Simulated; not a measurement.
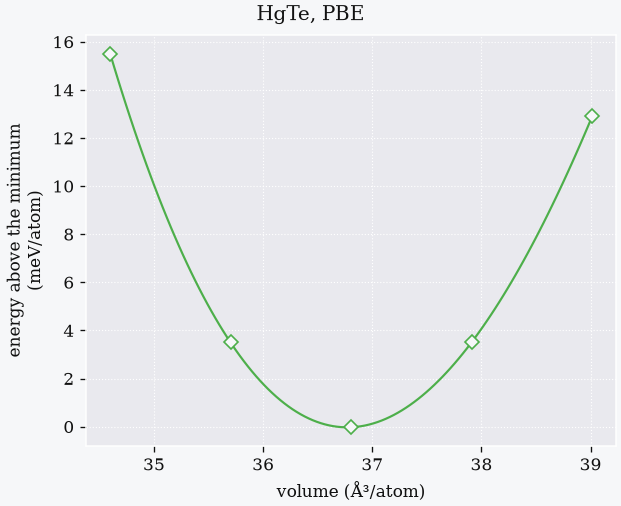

The plot gives the computed energy above the minimum against volume for HgTe, space group F-43m (No. 216).

Structure:
```yaml
crystal:
  lattice:
    - [0.00000, 3.32641, 3.32641]
    - [3.32641, 0.00000, 3.32641]
    - [3.32641, 3.32641, 0.00000]
  atoms:
    - { symbol: Hg, position: [0.00000, 0.00000, 0.00000] }
    - { symbol: Te, position: [0.25000, 0.25000, 0.25000] }
```

Computed with an electronic-structure code: third-order Birch-Murnaghan fit to density functional energies at scaled volumes of the given relaxed cell, shape and atoms relaxed at each volume (as far as symmetry leaves them free); energies count from the fitted minimum; plane waves with PAW datasets, Γ-centred k mesh. Level: PBE, no spin polarisation.

- wave cutoff: 420 eV
- k mesh: 12×12×12
- occupations: Gaussian
- smearing width: 0.1 eV

This calculation gives: equilibrium volume 36.77 Å³/atom and bulk modulus 34.2 GPa.

Now the level changes from PBE to r2SCAN. The second calculation uses wave cutoff 500.0 eV. Predict the effect.

The equilibrium volume falls from 36.77 to 35.49 Å³/atom (−3.5 %) and the bulk modulus rises from 34.2 to 40.1 GPa (+17 %).

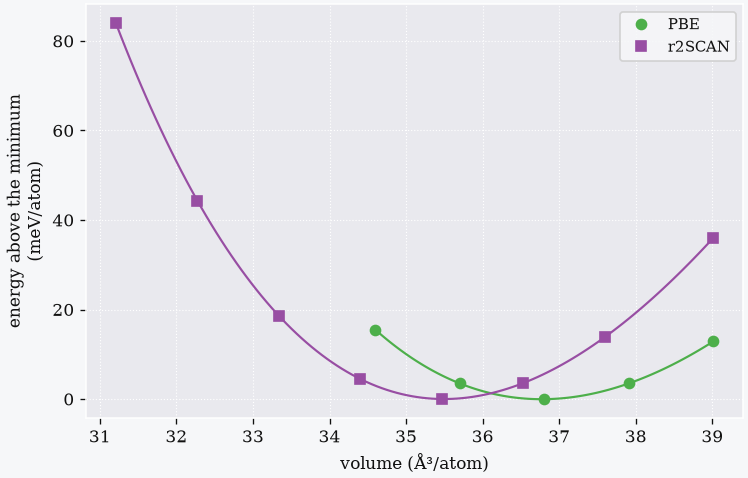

The two results together.

For both, limits of the calculation: the gap is small or closes, and spin-orbit coupling could change it.

V0 and the bulk modulus come from third-order Birch–Murnaghan fits.

Wall time of the runs with 2 atoms in the input, where recorded: PBE cell relaxation, 15 s on 2 threads; PBE single point (4 runs), 13 to 21 s each on one thread; r2SCAN single point (7 runs), 8.5 to 26 s each on one thread; r2SCAN cell relaxation, 2.6 min on one thread. They ran on various AMD EPYC, Arm Neoverse and Intel Xeon processors. This isn't a like-for-like benchmark. The hosts were shared with other jobs. The program was a development build.
